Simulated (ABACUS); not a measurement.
## MnRh: 7 runs along one coordinate

System: MnRh (2 atoms in the cell).
Method: Kohn-Sham DFT of a periodic cell, PBE, PseudoDojo NC SR 0.4.1 PBE standard, spin-polarised (ABACUS 3.10.1).

The 7 runs differ only in the geometry, by an even scaling of the cell at fixed fractional positions. The structure derives from an entry of the Crystallography Open Database.

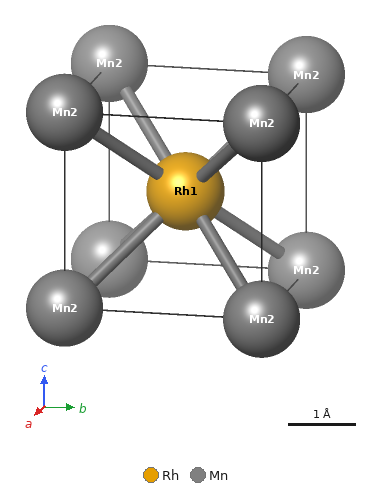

Figure 1. The structure of run 4 (ball-and-stick view of the cell of the calculation, seen slightly off an axis; atoms are numbered from 1 in the order of the input).

### Input of run 4
```
INPUT_PARAMETERS
suffix              MnRh
calculation         scf
basis_type          pw
pseudo_dir          ./
symmetry            1
dft_functional      pbe
ecutwfc             97
pseudo_rcut         10
nspin               2
nbands              23
ks_solver           dav
smearing_method     fd
smearing_sigma      0.00367493
scf_thr             1e-08
scf_nmax            100
mixing_type         broyden
mixing_beta         0.4
cal_force           1
cal_stress          1
kpar                4
```

### File STRU of run 4
```
ATOMIC_SPECIES
Rh 102.9055 Rh.upf
Mn 54.9380 Mn.upf

LATTICE_CONSTANT
1.8897261246

LATTICE_VECTORS
3.0440000000 0.0000000000 0.0000000000
0.0000000000 3.0440000000 0.0000000000
0.0000000000 0.0000000000 3.0440000000

ATOMIC_POSITIONS
Direct

Rh
0.0
1
0.5000000000 0.5000000000 0.5000000000 1 1 1 mag 0.6

Mn
0.0
1
0.0000000000 0.0000000000 0.0000000000 1 1 1 mag 4
```

### File KPT of run 4
```
K_POINTS
0
Gamma
9 9 9 0 0 0
```

Command:
```bash
OMP_NUM_THREADS=1 mpirun -np 4 abacus > log
```

Run 5 differs from it as follows:
```diff
-3.0440000000 0.0000000000 0.0000000000
-0.0000000000 3.0440000000 0.0000000000
-0.0000000000 0.0000000000 3.0440000000
+3.0641595279 0.0000000000 0.0000000000
+0.0000000000 3.0641595279 0.0000000000
+0.0000000000 0.0000000000 3.0641595279
```

### Results, with one run withheld

| run | volume per atom (Å³) | free energy per atom, from the lowest run given (meV) | pressure (GPa) |
| --- | --- | --- | --- |
| 1 | 13.257 | 25.12 | 11.37 |
| 2 | 13.539 | 9.25 | 6.72 |
| 3 | 13.821 | 1.14 | 2.54 |
| 4 | 14.103 | 0.00 | −1.20 |
| 5 | 14.385 | ? | ? |
| 6 | 14.667 | 15.66 | −7.46 |
| 7 | 14.949 | 31.08 | −10.03 |

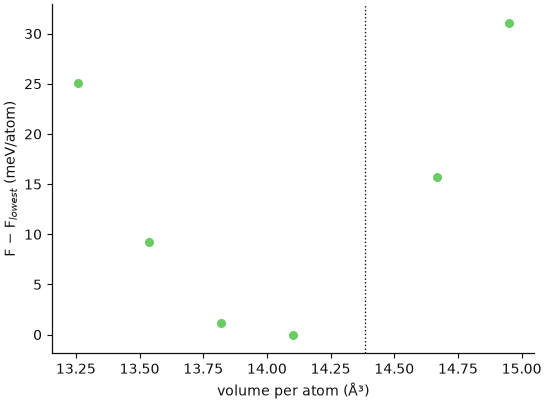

Figure 2. Free energy per atom of the runs given; the dotted line marks run 5.

Estimate the energy of run 5 from the others.

A cubic polynomial in V^(−2/3) (the Birch–Murnaghan form), fitted to the 6 runs given, misses them by at most 0.02 meV per atom. With x = V^(−2/3) − 0.17187 Å⁻², it reads F = −0.30303 − 246.05 x + 6.0134e+05 x² + 1.4359e+06 x³ (meV per atom). At run 5 it gives 5.08 meV per atom, and the run itself gives 5.08. The slope of the fit gives a pressure −dF/dV of −4.50 GPa there, and the run prints −4.52 GPa. The fit has its minimum at 14.010 Å³ per atom, where V d²F/dV² gives 181 GPa: the bulk modulus at this level, since symmetry fixes the shape and the positions.

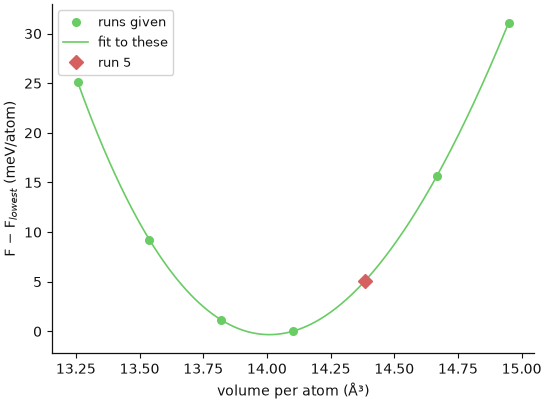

Figure 3. The fit and the withheld run.

### Some lines of the output (run 5)
```
[...]
 E_Fermi        1.3175969688         17.9268264438
 E_Fermi        1.3228940360         17.9988967400
 E_Fermi        1.3218104241         17.9841534431
 E_Fermi        1.3214331916         17.9790209316
 E_Fermi        1.3213447092         17.9778170673
 E_Fermi        1.3213791424         17.9782855554
 E_Fermi        1.3214261077         17.9789245512
 E_Fermi        1.3214124164         17.9787382715
 E_KS(sigma->0) -452.4436204001      -6155.8112611910
 E_Fermi        1.3214090487         17.9786924507
 final etot is -6155.8195393 eV
 EFERMI = 17.978692451 eV
 TOTAL-PRESSURE: -45.229653 KBAR
 !FINAL_ETOT_IS -6155.8195392629413618 eV
```

Run times: 7 timed runs behind this (PBE equation of state; inputs of 2 atoms) needed 26 to 39 s of wall time each (median 38 s), on 4 MPI ranks of Intel Xeon Platinum 8259CL (Skylake/Cascade Lake). The hosts were shared, so the times are rough.
